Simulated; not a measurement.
System AlGaAs2 (space group R3m, No. 160); source of the atomic positions: the input geometry of an electronic-structure calculation (not necessarily at equilibrium).

```cif
data_structure
_symmetry_space_group_name_H-M 'R3m:H'
_symmetry_Int_Tables_number 160
_cell_length_a 4.0113
_cell_length_b 4.0113
_cell_length_c 19.6376
_cell_angle_alpha 90.000
_cell_angle_beta 90.000
_cell_angle_gamma 120.000
_cell_volume 273.65
loop_
_atom_site_label
_atom_site_type_symbol
_atom_site_symmetry_multiplicity
_atom_site_Wyckoff_symbol
_atom_site_fract_x
_atom_site_fract_y
_atom_site_fract_z
_atom_site_occupancy
Al1 Al 3 a 0.66667 0.33333 0.33309 1
Ga1 Ga 3 a 0.33333 0.66667 0.16680 1
As1 As 3 a 0.00000 0.00000 0.12484 1
As2 As 3 a 0.33333 0.66667 0.29194 1
```

Bonds are taken as Al–As below 2.8 Å and As–Ga below 2.8 Å. The graph is simplified in the usual way: terminal and isolated atoms are pruned, two-connected atoms become edges.

Derive the underlying net.

The result is a uninodal 4-connected, three-periodic net: Al, Ga and As are 4-connected nodes. It is the dia net, known from diamond, zinc blende and cristobalite. It is a single net, without interpenetration.

| node | links | point symbol | coordination sequence |
| --- | --- | --- | --- |
| Al, Ga and As | 4 | 6⁶ | 4 12 24 42 64 |

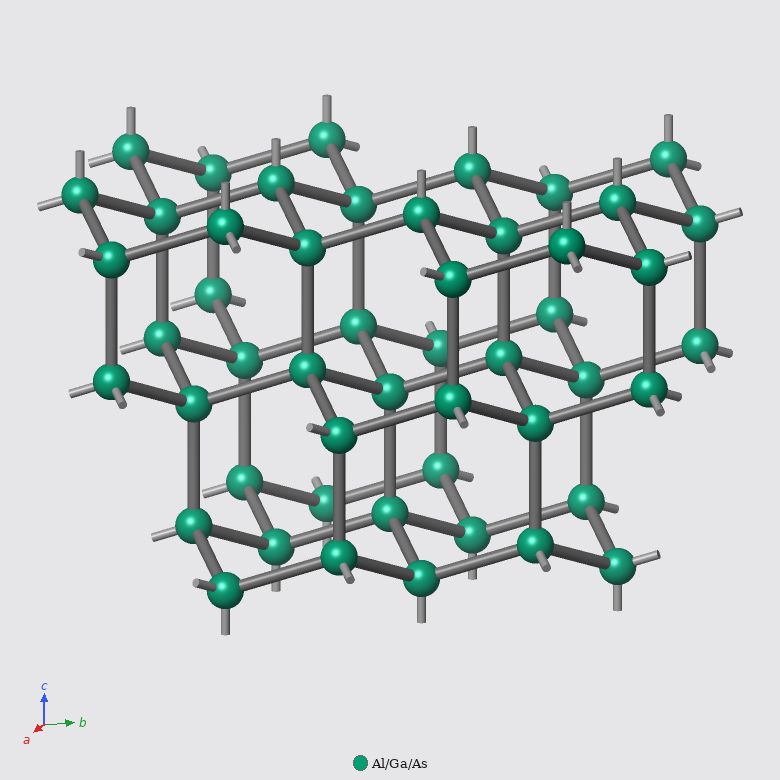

Nodes are coloured by topological kind. Short stubs are edges that leave the cut-out.

Time and hardware: the PBE single point behind this (16 atoms in its input) took 2.6 s of wall time on 4 threads of Intel Xeon 6975P-C (Granite Rapids). Command: `dft run input.yaml --threads 4 --pin off --max-ram 5120MiB --backend cpu --events-out ev --progress --plain --runs-dir out`. The host was shared, and the program was a development build.
